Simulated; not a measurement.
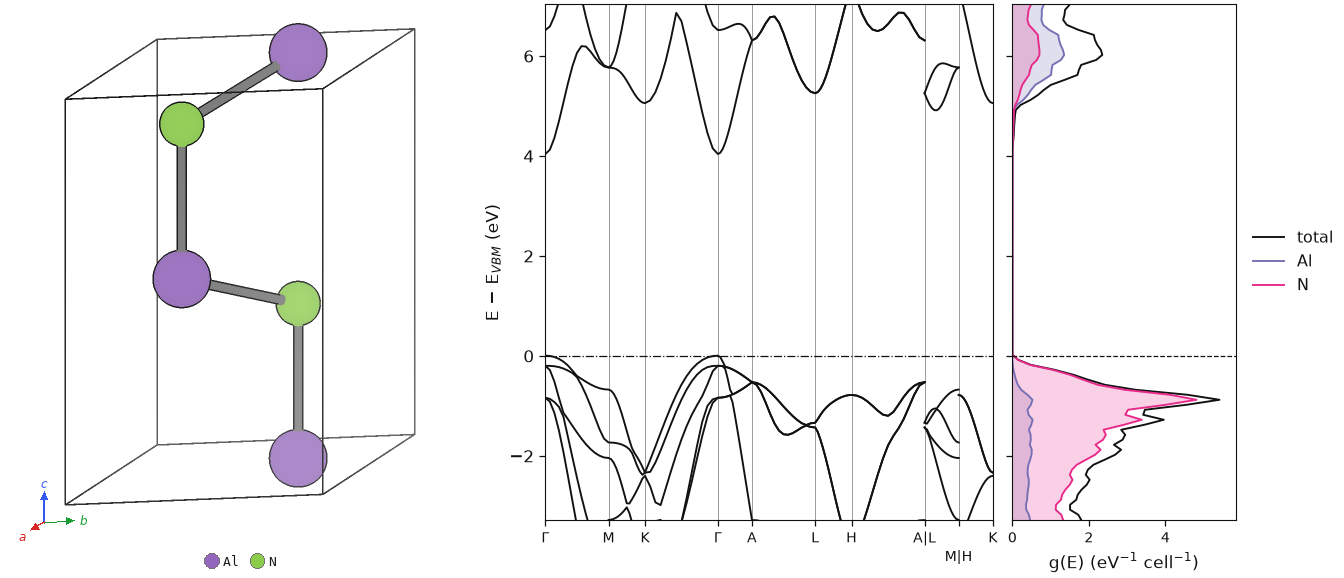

Band structure and density of states, beside the structure. Energies are counted from the top of the valence band. The partial curves are projected on Löwdin-orthogonalised atomic shells.

System: AlN, space group P6_3mc, 4 atoms in the cell.

```cif
data_structure
_symmetry_space_group_name_H-M 'P 1'
_symmetry_Int_Tables_number 1
_cell_length_a 3.1302
_cell_length_b 3.1302
_cell_length_c 5.0180
_cell_angle_alpha 90.000
_cell_angle_beta 90.000
_cell_angle_gamma 120.000
_cell_volume 42.58
loop_
_atom_site_label
_atom_site_type_symbol
_atom_site_fract_x
_atom_site_fract_y
_atom_site_fract_z
_atom_site_occupancy
Al1 Al 0.33333 0.66667 0.99923 1
Al2 Al 0.66667 0.33333 0.49923 1
N1 N 0.33333 0.66667 0.38077 1
N2 N 0.66667 0.33333 0.88077 1
```

DFT PBE, scalar-relativistic, plane waves, PAW, no spin polarisation, 9×9×6 k mesh, 420 eV cutoff, Gaussian smearing of 0.02 eV.

What does the band structure say about the gap?

Answer. An insulator. The gap along this path is 4.03 eV and direct: both edges lie at Γ.

What are the direct gaps at Γ, L and K?

Answer. The direct gaps are 4.03 eV at Γ, 6.59 eV at L and 7.39 eV at K.

Where is the tallest peak in the window, and which states make it?

Answer. The tallest peak in the window is at −0.9 eV; by projected weight it is N almost alone.

A run of the PBE single point behind this (4 atoms in its input) needed 46 s on one thread of Arm Neoverse V2. Launch command: `dft run input.yaml --threads 1 --pin off --max-ram 2560MiB --backend cpu --events-out ev --progress --plain --runs-dir out`. The host was shared, and the program was a development build.
